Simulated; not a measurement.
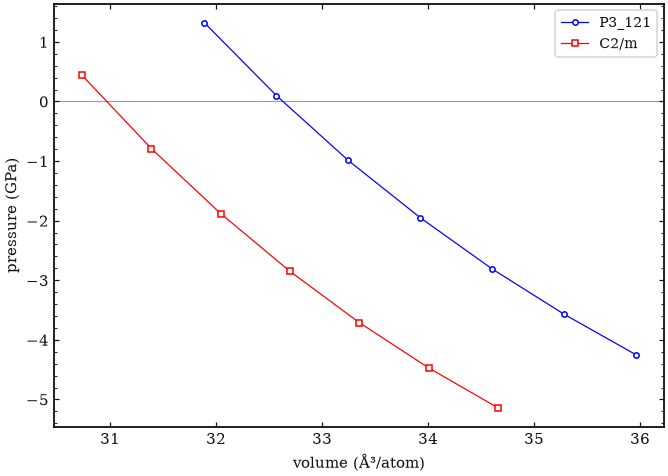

Plotted: pressure against volume, with one curve for each structure, for Te.

Computed with an electronic-structure code: plane-wave DFT, no spin polarisation; energies at scaled volumes of the given cell, shape and fractions fixed, counted from the fit's minimum, third-order Birch-Murnaghan fit. Level: LDA.

| setting | value |
| --- | --- |
| k mesh | 7×7×5 |
| occupations | Fermi–Dirac |
| smearing width | 0.05 eV |
| potentials | built-in PAW |
| wave cutoff | 420 eV |
| density cutoff | 1680 eV |

Order the curves by fitted equilibrium volume, smallest first.

C2/m 30.959, P3_121 32.627 Å³/atom.

Order the curves by fitted bulk modulus, smallest first.

P3_121 54.7, C2/m 59.2 GPa.

Caveats: the atomic fractions, and in a volume scan the shape, are frozen while scaling, which makes layered, chain and framework solids too stiff.

The computed values:

P3_121:
```json
{"volume (Å³/atom)": "31.89", "pressure (GPa)": "1.32"}
{"volume (Å³/atom)": "32.57", "pressure (GPa)": "0.10"}
{"volume (Å³/atom)": "33.25", "pressure (GPa)": "-0.99"}
{"volume (Å³/atom)": "33.93", "pressure (GPa)": "-1.95"}
{"volume (Å³/atom)": "34.60", "pressure (GPa)": "-2.81"}
{"volume (Å³/atom)": "35.28", "pressure (GPa)": "-3.57"}
{"volume (Å³/atom)": "35.96", "pressure (GPa)": "-4.25"}
```

C2/m:
```json
{"volume (Å³/atom)": "30.73", "pressure (GPa)": "0.44"}
{"volume (Å³/atom)": "31.39", "pressure (GPa)": "-0.79"}
{"volume (Å³/atom)": "32.04", "pressure (GPa)": "-1.88"}
{"volume (Å³/atom)": "32.70", "pressure (GPa)": "-2.85"}
{"volume (Å³/atom)": "33.35", "pressure (GPa)": "-3.71"}
{"volume (Å³/atom)": "34.00", "pressure (GPa)": "-4.47"}
{"volume (Å³/atom)": "34.66", "pressure (GPa)": "-5.14"}
```

Cost: of two timed runs behind this (LDA equation of state; inputs of 3 atoms), the shorter needed 28 s of wall time and the longer 33 s, on 2 threads of Intel Xeon Platinum 8375C (Ice Lake) or Intel Xeon Platinum 8488C (Sapphire Rapids). The hosts were shared, so the times are rough. The program was a development build.
